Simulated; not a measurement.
## AlAs: 7 runs along one coordinate

System: AlAs (Imm2, 2 atoms in the cell).
Method: DFT PBE, scalar-relativistic, plane waves, PAW, PAW set soft_1, no spin polarisation.

The 7 runs differ only in the geometry, by an even scaling of the cell at fixed fractional positions. The structure derives from an entry of the Crystallography Open Database.

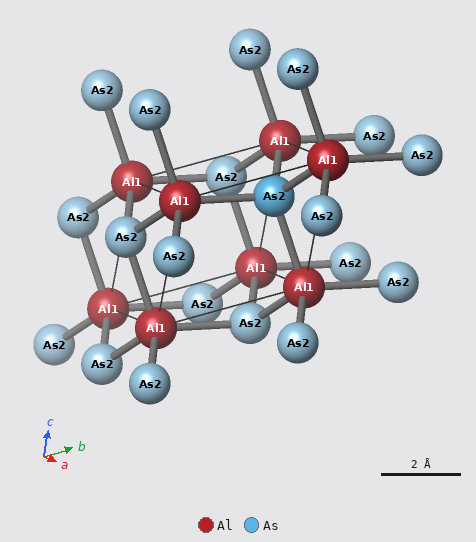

Figure 1. The structure of run 4 (ball-and-stick view of the cell of the calculation, seen slightly off an axis; neighbours outside the cell are drawn fainter; atoms are numbered from 1 in the order of the input).

### Input of run 4
```yaml
crystal:
  lattice:
    - [0.0, 2.8636840521, 2.8636840521]
    - [2.8636840521, 0.0, 2.8636840521]
    - [2.8636840521, 2.8636840521, 0.0]
  atoms:
    - { symbol: Al, position: [0.0050110277, -0.0050110277, -0.0050110277] }
    - { symbol: As, position: [0.748195377, 0.751804623, 0.751804623] }
basis:
  ecutwfc: 420
kpoints:
  mp_grid: { grid: [8, 8, 8] }
hamiltonian:
  xc: pbe
  pseudopotentials: { kind: paw, paw: { folder: soft_1 } }
scf:
  occupations: { method: gaussian, width: 0.05 }
output:
  forces: true
  stress: true
  eigenvalues: true
```

Command:
```bash
dft run input.yaml --threads 1 --pin off --max-ram 2048MiB --backend cpu --events-out ev --progress --plain --runs-dir out
```

Lattice vectors (Å) and fractional positions of run 4:
```
   0.000000    2.863684    2.863684
   2.863684    0.000000    2.863684
   2.863684    2.863684    0.000000
Al  0.005011 -0.005011 -0.005011
As  0.748195  0.751805  0.751805
```

Run 6 differs from it as follows:
```diff
-    - [0.0, 2.8636840521, 2.8636840521]
-    - [2.8636840521, 0.0, 2.8636840521]
-    - [2.8636840521, 2.8636840521, 0.0]
+    - [0.0, 2.9115075758, 2.9115075758]
+    - [2.9115075758, 0.0, 2.9115075758]
+    - [2.9115075758, 2.9115075758, 0.0]
```

### Results, with one run withheld

| run | volume per atom (Å³) | free energy per atom, from the lowest run given (meV) | pressure (GPa) | gap on the mesh (eV) |
| --- | --- | --- | --- | --- |
| 1 | 21.767 | 30.89 | 6.09 | 1.26 |
| 2 | 22.327 | 13.57 | 3.86 | 1.31 |
| 3 | 22.904 | 3.38 | 1.84 | 1.35 |
| 4 | 23.484 | 0.00 | 0.06 | 1.39 |
| 5 | 24.074 | 2.75 | −1.52 | 1.43 |
| 6 | 24.680 | ? | ? | ? |
| 7 | 25.290 | 24.88 | −4.19 | 1.12 |

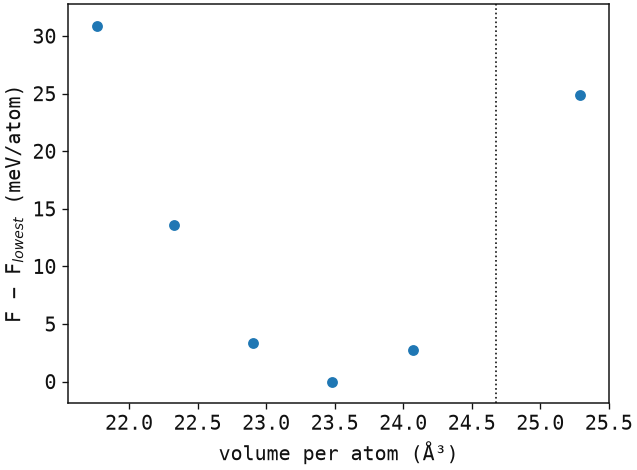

Figure 2. Free energy per atom of the runs given; the dotted line marks run 6.

Estimate the energy of run 6 from the others.

A cubic polynomial in V^(−2/3) (the Birch–Murnaghan form), fitted to the 6 runs given, misses them by under 0.01 meV per atom. With x = V^(−2/3) − 0.12272 Å⁻², it reads F = 0.54229 + 1277.4 x + 7.4841e+05 x² + 1.0464e+06 x³ (meV per atom). At run 6 it gives 11.25 meV per atom, and the run itself gives 11.27. The slope of the fit gives a pressure −dF/dV of −2.94 GPa there, and the run prints −2.94 GPa. The fit has its minimum at 23.506 Å³ per atom, where V d²F/dV² gives 67.1 GPa. Cell shape and fractional positions are held, so this is the stiffness under even scaling; the relaxed bulk modulus wasn't computed. The gap on the mesh lies between 1.12 eV (run 7) and 1.43 eV (run 5); run 6 has 1.30 eV. These are gaps of this functional on this mesh, which can miss the band edges; they aren't the measured gap.

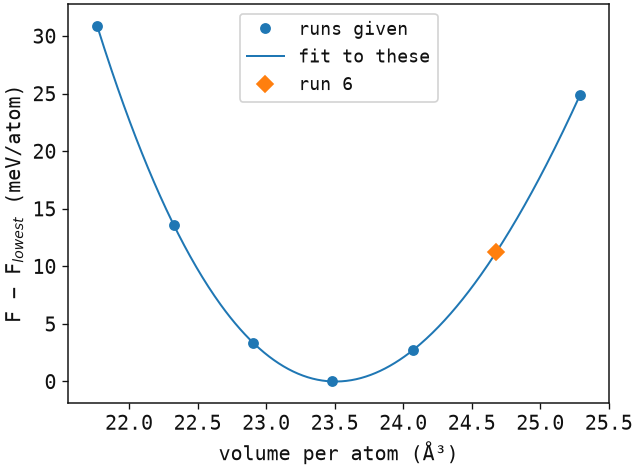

Figure 3. The fit and the withheld run.

### Output, shortened to warnings, some set-up lines, iterations and results (run 6)
```
Basis set: ecut = 420 eV, 941 PW (Γ), exchange–correlation on 60×60×60 points (8 copies of the dense FFT grid, shifted against one another)
Symmetry: 4 space group operations
k-points: 95 of 512 (time reversal used)
Initial density: superposition of atomic densities (chi_scale 0.1, normalization cell, long waves kept (reshape's long-wave potential 0.00 eV rms))
[...]
SCF iter   1: F=—  HF=-5394.702056 eV  |F-HF|=—  |Δ(HF+E_count)|=         —  Δρ=3.32e-2  dr2=6.30e-1  ethr=3.10e-3  ⟨swp⟩=5.8  Hψ=7482  notcnv=0
SCF iter   2: F=—  HF=-5394.602228 eV  |F-HF|=—  |Δ(HF+E_count)|=   9.98e-2  Δρ=1.55e-2  dr2=8.96e-2  ethr=3.10e-3  ⟨swp⟩=2.1  Hψ=2397  notcnv=0
SCF iter   3: F=—  HF=-5394.596185 eV  |F-HF|=—  |Δ(HF+E_count)|=   6.04e-3  Δρ=4.32e-3  dr2=1.10e-2  ethr=4.98e-4  ⟨swp⟩=3.0  Hψ=2470  notcnv=0
SCF iter   4: F=—  HF=-5394.593550 eV  |F-HF|=—  |Δ(HF+E_count)|=   2.64e-3  Δρ=7.08e-4  dr2=1.30e-4  ethr=6.08e-5  ⟨swp⟩=2.3  Hψ=2435  notcnv=0
SCF iter   5: F=—  HF=-5394.593595 eV  |F-HF|=—  |Δ(HF+E_count)|=   4.55e-5  Δρ=2.04e-4  dr2=8.39e-6  ethr=7.23e-7  ⟨swp⟩=2.8  Hψ=2133  notcnv=0
SCF iter   6: F=—  HF=-5394.593594 eV  |F-HF|=—  |Δ(HF+E_count)|=   1.06e-6  Δρ=2.12e-5  dr2=1.19e-7  ethr=4.66e-8  ⟨swp⟩=2.0  Hψ=1536  notcnv=0
SCF iter   7: F=-5394.593594 eV  HF=-5394.593594 eV  |F-HF|=1.65e-9  |Δ(HF+E_count)|=   1.98e-7  Δρ=1.61e-6  dr2=1.50e-9  ethr=5.56e-10  ⟨swp⟩=5.1  Hψ=5900  notcnv=0
SCF 1 converged in 7 iterations: F = -5394.593594 eV  dr2 = 1.50e-9
SCF converged after 7 iterations
Free energy (F): -5394.593594 eV
Harris-Foulkes:  -5394.593594 eV  (|F-HF|=1.65e-9)
Internal energy: -5394.593594 eV  (E = F + TS)
E sigma→0 (E₀):  -5394.593594 eV
Fermi energy:    5.992488 eV
--- Per-component energies (eV) ---
  E_band       = -285.229399
  E_kinetic    = 118.625113
  E_local      = -2445.187677  (includes V_loc(G=0)·N_el)
  E_nonlocal   = -383.419914
  E_hartree    = 1321.304564
  E_xc         = -107.242208
  E_vxc        = -101.801106  (∫ρ·V_xc dr)
  E_paw        = -2482.950696  (= ΣΔE_a)
  E_vpaw       = -116.053410  (= ΣTr[D̂ρ^β])
  E_aug_tail   = -0.000009  (compensation charges beyond the density's cutoff)
  E_ewald      = -1415.722768
  E_smearing   = -0.000000  (= −TS)
  E_closure    = 0.000000  (closes the sum)
  Σ components = -5394.593594   (vs F -5394.593594, Δ=0.00e0)
--- Forces (eV/Å), atoms counted from 1 ---
  atom   1  Al     0.30789275     0.00000000     0.00000000
  atom   2  As    -0.30789144    -0.00000000    -0.00000000
  max |Σ_I F_I| component: 1.31e-6 eV/Å
--- Stress (GPa, compression-positive) ---
       -2.972721       0.000000      -0.000000
       -0.000000      -2.929165       0.692983
       -0.000000       0.692983      -2.929165
  P = ⅓ Tr σ = -2.9437 GPa (-29.437 kbar)
```

Cost: 7 timed runs behind this (PBE single point; inputs of 2 atoms) took 9.1 to 10 s of wall time each (median 9.7 s), on one thread of Arm Neoverse N1. The hosts were shared, so the times are rough. The program was a development build.
